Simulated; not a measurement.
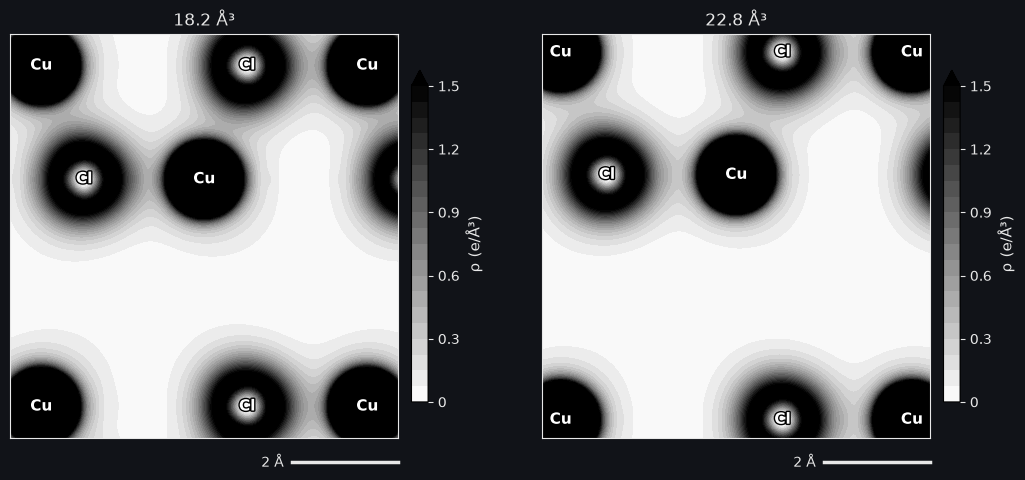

CuCl. The valence electron density of cells scaled evenly to different volumes (given per atom above each panel), on the (110) plane of each (indices in the axes of the cell below), at one length scale and on one colour scale.

A structure from a database of computed crystals, not necessarily the ambient phase; computed without spin polarisation.

All numbers below come from an electronic-structure code, DFT PBE, scalar-relativistic, plane waves, PAW.

The largest cell:

```cif
data_structure
_symmetry_space_group_name_H-M 'P 1'
_symmetry_Int_Tables_number 1
_cell_length_a 3.9900
_cell_length_b 3.9900
_cell_length_c 6.6081
_cell_angle_alpha 90.000
_cell_angle_beta 90.000
_cell_angle_gamma 120.000
_cell_volume 91.11
loop_
_atom_site_label
_atom_site_type_symbol
_atom_site_fract_x
_atom_site_fract_y
_atom_site_fract_z
_atom_site_occupancy
Cu1 Cu 0.66667 0.33333 0.87195 1
Cu2 Cu 0.33333 0.66667 0.37195 1
Cl1 Cl 0.66667 0.33333 0.50305 1
Cl2 Cl 0.33333 0.66667 0.00305 1
```

| volume (Å³/atom) | Cu–Cl contact in the plane (Å) | ρ at its midpoint (e/Å³) | pressure (GPa) | gap on the mesh (eV) | 
| --- | --- | --- | --- | --- |
| 18.22 | 2.263 | 0.531 | 5.6 | 0.75 | 
| 20.87 | 2.368 | ? | ? | ? | 
| 22.78 | 2.438 | 0.384 | −4.6 | 0.36 | 

Question: Estimate the missing row, and compare with the calculation.

Answer: Over the known rows ln ρ falls by 1.85 per Å of Cu–Cl distance (the line through the two), which gives 0.437 e/Å³ at 2.368 Å; the calculation gives 0.445 e/Å³. For the pressure, a straight line in volume between the neighbouring rows gives −0.3 GPa; the calculation gives −1.9, lower because pressure rises ever faster on compression. For the gap on the mesh, a straight line in volume between the neighbouring rows gives 0.52 eV; the calculation gives 0.48.

Timing: 3 timed runs behind this (PBE relaxation; inputs of 4 atoms) needed 26 to 31 s of wall time each, on one thread of Arm Neoverse V2. Launch command: `dft run input.yaml --threads 1 --pin off --max-ram 2560MiB --backend cpu --events-out ev --progress --plain --runs-dir out`. The hosts were shared, so the times are rough. The program was a development build.
